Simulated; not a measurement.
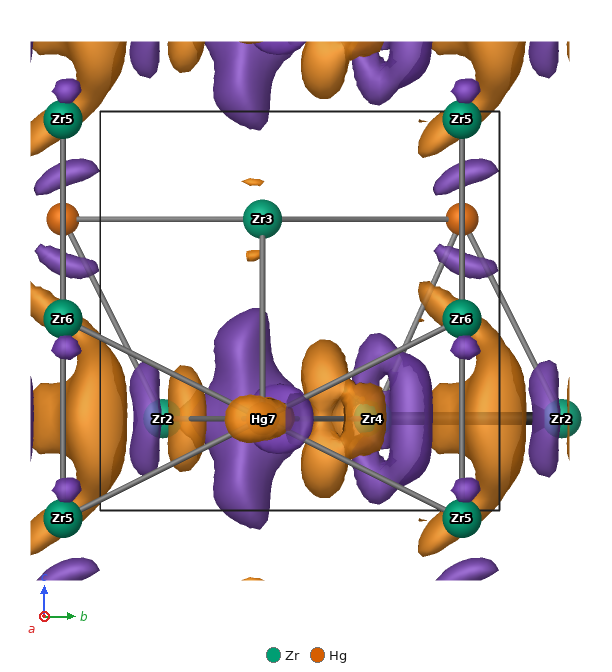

Zr3Hg. Zr4 was moved by 0.15 Å along [0 1 0] in the axes of the cell drawn (arrow, not to scale). Change of the density less the rigid motion of the neutral atom's own density: orange surfaces at +0.005 and purple ones at −0.005 e/Å³, in the cell of the calculation (origin moved) seen along the a axis.

Space group Pm-3n; the calculation finds a residual pressure of about 2 GPa at this fixed cell.

Level of theory: DFT PBE, scalar-relativistic, plane waves, PAW.

In a PAW calculation such maps are meaningful between the atoms, not at the nuclei.

### Describe the electronic response.

About 0.17 e is rearranged in the cell. Outside the cores the largest gain lies at the edge of the masked core of Zr, and the largest loss, 0.02 e/Å³, lies 1.2 Å from a zirconium nucleus.

### What restoring force does the calculation give for this move?

The force on it changes by 1.69 eV/Å along the move, against it: a stiffness of about 11 eV/Å² for this sublattice shift.

Run times: of two timed runs behind this (inputs of 8 atoms), the shorter took 47 s of wall time and the longer 64 s, on 2 threads of Intel Xeon at 2.7 GHz. The hosts were shared, so the times are rough. The program was a development build.
